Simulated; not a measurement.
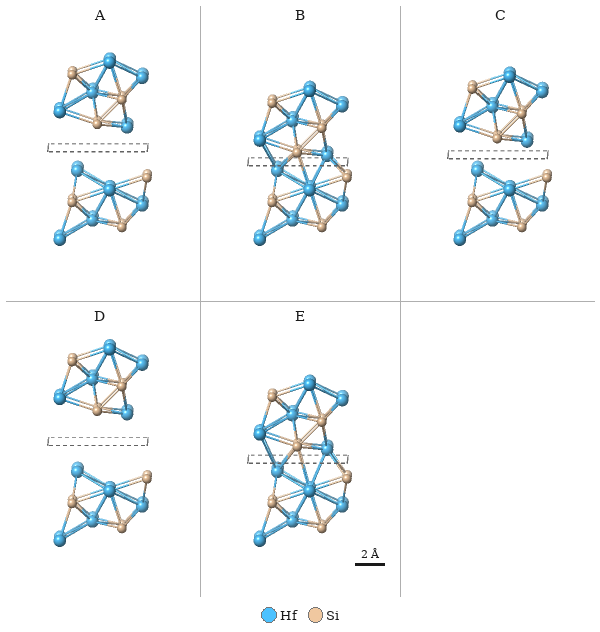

A scan of solid Hf$_{3}$Si$_{2}$ (P4/mbm): the crystal is pulled apart rigidly along the normal of the (1 0 0) plane of the conventional cell, at a cut between a plane of Hf below and one of Hf above, 1.06 Å apart. One cut stands in each cell, which starts 14.0 Å high; nothing is relaxed, and the dashed outline marks the cut. A ball-and-stick model of the layers on both sides of the cut, seen from the side, nearly along the cut plane.

These are results of an electronic-structure code, DFT PBEsol, scalar-relativistic, plane waves, PAW, not measurements. Set-up: plane-wave cutoff 420 eV; k-point mesh 6 × 11 × 3; occupations gaussian; smearing width 0.15 eV; no spin polarisation. Energies (free energies at the smearing named) are counted from the relaxed crystal.

> Order these geometries by energy, lowest first.

Lowest first: B (the opening 0.00 Å, 0.000 J/m²), E (the opening 0.50 Å, 0.927 J/m²), C (the opening 1.00 Å, 2.418 J/m²), A (the opening 2.00 Å, 4.280 J/m²), D (the opening 3.00 Å, 4.967 J/m²). Over the whole scan: at the widest opening, 3.00 Å, the energy has risen by 4.967 J/m², and it is still rising, so the work of separation is somewhat larger. The steepest rise lies between 0.50 Å and 1.00 Å, with a mean traction of about 30 GPa.

Time and hardware: 5 of the runs behind this (PBEsol single point; inputs of 20 atoms) took 1.7 to 3.4 min of wall time each (median 2.3 min), on 2 threads of Intel Xeon 6975P-C (Granite Rapids). Launch command: `dft run input.yaml --threads 2 --pin off --max-ram 5120MiB --backend cpu --events-out ev --progress --plain --runs-dir out`. The hosts were shared, and the program was a development build.
